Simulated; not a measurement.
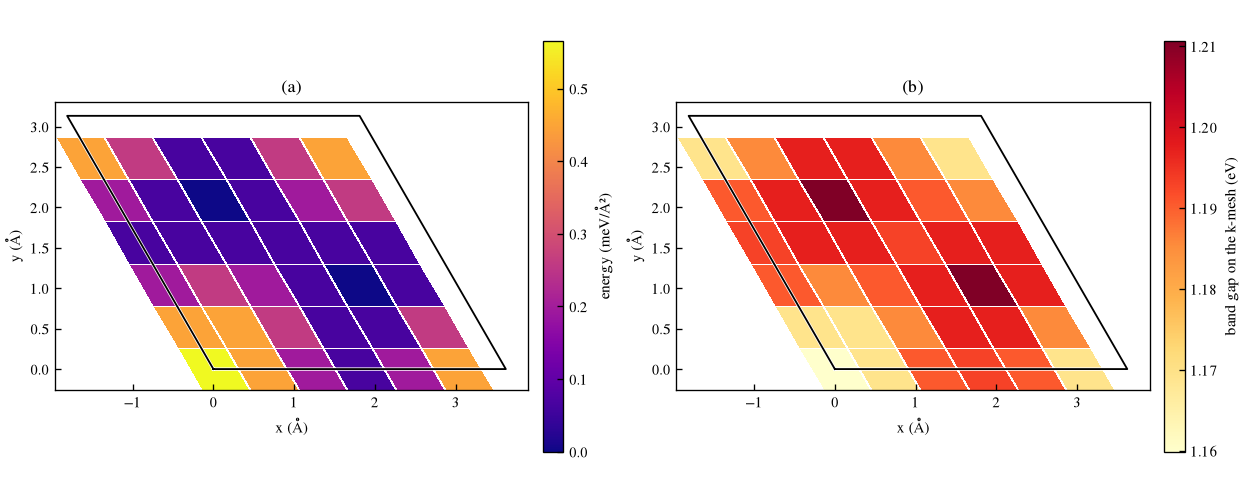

A bilayer of two HfS₂ sheets (1T type), the upper one turned by 180 degrees about the normal (6 atoms in the cell). The upper layer of a bilayer is slid over the lower one; relaxed at each slide: nothing; the origin of the map has S4 above S3; the distance between the facing planes is held at 3.84 Å. Places are given modulo a cell vector. The map is drawn in real space over the plane of the slide. The grid has 6 × 6 points; 7 points were computed and 29 follow by symmetry. All energies are given in meV/Å² relative to the lowest grid point. At a held distance the lowest stacking need not be the one that binds best once the distance relaxes. Method: DFT PBE+D3(BJ), scalar-relativistic, plane waves, PAW. Settings: cutoff 420 eV, k-mesh 9×9×1, gaussian smearing 0.05 eV, no spin polarisation.

Panel (a) is the energy and panel (b) the computed band gap on the k-mesh on the same grid.

In the figure: one coloured cell a grid point, the outline of one cell of the plane.

How does the band gap on the k-mesh vary over the map, and what is it at the lowest grid point?

Answer. It runs from 1.16 eV at (0/6, 0/6) of the cell vectors to 1.21 eV at (2/6, 4/6) of the cell vectors. At the lowest grid point, (2/6, 4/6) of the cell vectors, it is 1.21 eV.

```tsv
second ↓, first →	0/6	1/6	2/6	3/6	4/6	5/6
5/6	1.17	1.19	1.20	1.20	1.19	1.17
4/6	1.19	1.20	1.21	1.20	1.19	1.19
3/6	1.19	1.20	1.20	1.19	1.20	1.20
2/6	1.19	1.19	1.19	1.20	1.21	1.20
1/6	1.17	1.17	1.19	1.20	1.20	1.19
0/6	1.16	1.17	1.19	1.19	1.19	1.17
```

PAW datasets: the set soft_1.

Timing: the run behind this (6 atoms in its input) took 3.3 min on one thread of Intel Xeon Platinum 8488C (Sapphire Rapids). Command: `dft run input.yaml --threads 1 --pin off --max-ram 3072MiB --backend cpu --events-out ev --progress --plain --runs-dir out`. The host was shared, so the time is rough. The program was a development build.
